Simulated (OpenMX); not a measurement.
**A series of single points on ScF3**

System: ScF3 (Pm-3m, 4 atoms in the cell).
Method: Kohn-Sham DFT of a periodic cell, PBE, OpenMX 2013 PBE set, no spin polarisation (OpenMX 3.8.5).

The 7 runs differ only in the geometry, by an even scaling of the cell at fixed fractional positions. The structure derives from an entry of the Crystallography Open Database.

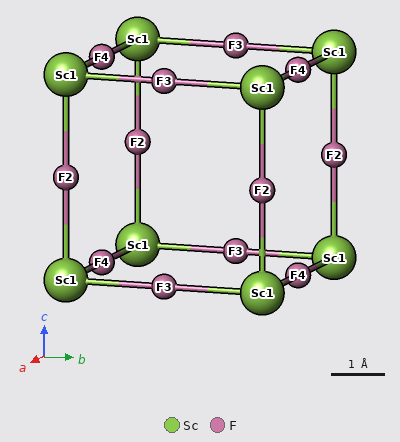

Figure 1. The structure of run 4 (ball-and-stick view of the cell of the calculation, seen slightly off an axis; atoms are numbered from 1 in the order of the input).

**Input of run 4**
```
System.CurrrentDirectory             ./
System.Name                          ScF3
DATA.PATH                            ./DFT_DATA13
level.of.stdout                      1
level.of.fileout                     0
Species.Number                       2
<Definition.of.Atomic.Species
  Sc  Sc7.0-s3p2d2           Sc_PBE13
  F   F6.0-s2p2d1            F_PBE13
Definition.of.Atomic.Species>

Atoms.Number                         4
Atoms.SpeciesAndCoordinates.Unit     FRAC
<Atoms.SpeciesAndCoordinates
    1  Sc    0.0000000000    0.0000000000    0.0000000000   5.500  5.500
    2  F     0.0000000000    0.0000000000    0.5000000000   3.500  3.500
    3  F     0.0000000000    0.5000000000    0.0000000000   3.500  3.500
    4  F     0.5000000000    0.0000000000    0.0000000000   3.500  3.500
Atoms.SpeciesAndCoordinates>

Atoms.UnitVectors.Unit               Ang
<Atoms.UnitVectors
     4.0124500000    0.0000000000    0.0000000000
     0.0000000000    4.0124500000    0.0000000000
     0.0000000000    0.0000000000    4.0124500000
Atoms.UnitVectors>

scf.XcType                           GGA-PBE
scf.SpinPolarization                 off
scf.ElectronicTemperature            580.226
scf.energycutoff                     400.0
scf.maxIter                          100
scf.EigenvalueSolver                 band
scf.Kgrid                            7 7 7
scf.Mixing.Type                      rmm-diisk
scf.Init.Mixing.Weight               0.05
scf.Min.Mixing.Weight                0.001
scf.Max.Mixing.Weight                0.3
scf.Mixing.History                   25
scf.Mixing.StartPulay                8
scf.criterion                        1.0e-8
scf.stress.tensor                    on
MD.Type                              nomd
```

Command:
```bash
openmx ScF3.dat -nt 1 > ScF3.std
```

Run 2 has the same physical settings and fractional positions; its lattice vectors (Å) are:
```
   3.958221    0.000000    0.000000
   0.000000    3.958221    0.000000
   0.000000    0.000000    3.958221
```

**Results, with one run withheld**

| run | volume per atom (Å³) | free energy per atom, from the lowest run given (meV) | gap on the mesh (eV) |
| --- | --- | --- | --- |
| 1 | 15.181 | 66.58 | 6.48 |
| 2 | 15.504 | ? | ? |
| 3 | 15.827 | 26.02 | 6.25 |
| 4 | 16.150 | 13.38 | 6.15 |
| 5 | 16.473 | 5.02 | 6.04 |
| 6 | 16.796 | 0.71 | 5.94 |
| 7 | 17.119 | 0.00 | 5.83 |

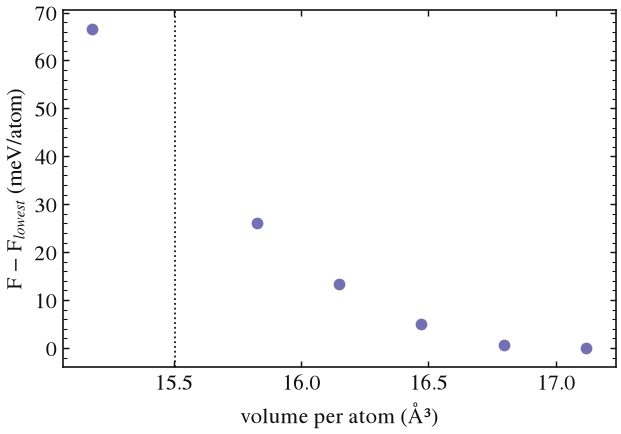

Figure 2. Free energy per atom of the runs given; the dotted line marks run 2.

Estimate the energy of run 2 from the others.

A cubic polynomial in V^(−2/3) (the Birch–Murnaghan form), fitted to the 6 runs given, misses them by at most 0.04 meV per atom. With x = V^(−2/3) − 0.15596 Å⁻², it reads F = 10.717 + 4483 x + 4.6428e+05 x² + 3.6063e+05 x³ (meV per atom). At run 2 it gives 43.61 meV per atom, and the run itself gives 43.54. The fit has its minimum at 17.025 Å³ per atom, where V d²F/dV² gives 87.7 GPa: the bulk modulus at this level, since symmetry fixes the shape and the positions. The gap on the mesh goes, without turning, from 6.48 eV in run 1 to 5.83 eV in run 7; run 2 has 6.36 eV. These are gaps of this functional on this mesh, which can miss the band edges; they aren't the measured gap.

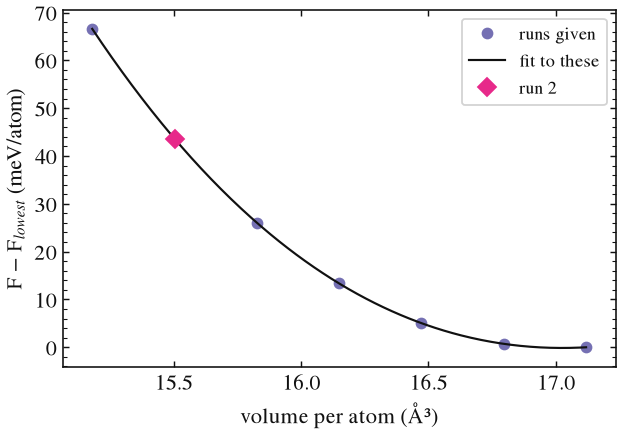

Figure 3. The fit and the withheld run.

**Some lines of the output (run 2)**
```
[...]
  Cell_Volume =    418.501136002481 (Bohr^3)
        Total energy (Hartree) at MD = 1
   kloop=0
   kloop=1
   kloop=171
```

Notes: With a small basis of atomic orbitals these values can differ much from converged plane-wave results.

Run times: 7 timed runs behind this (PBE single point; inputs of 4 atoms) took 63 to 75 s of wall time each (median 67 s), on one thread of Arm Neoverse V2. The hosts were shared with other jobs.
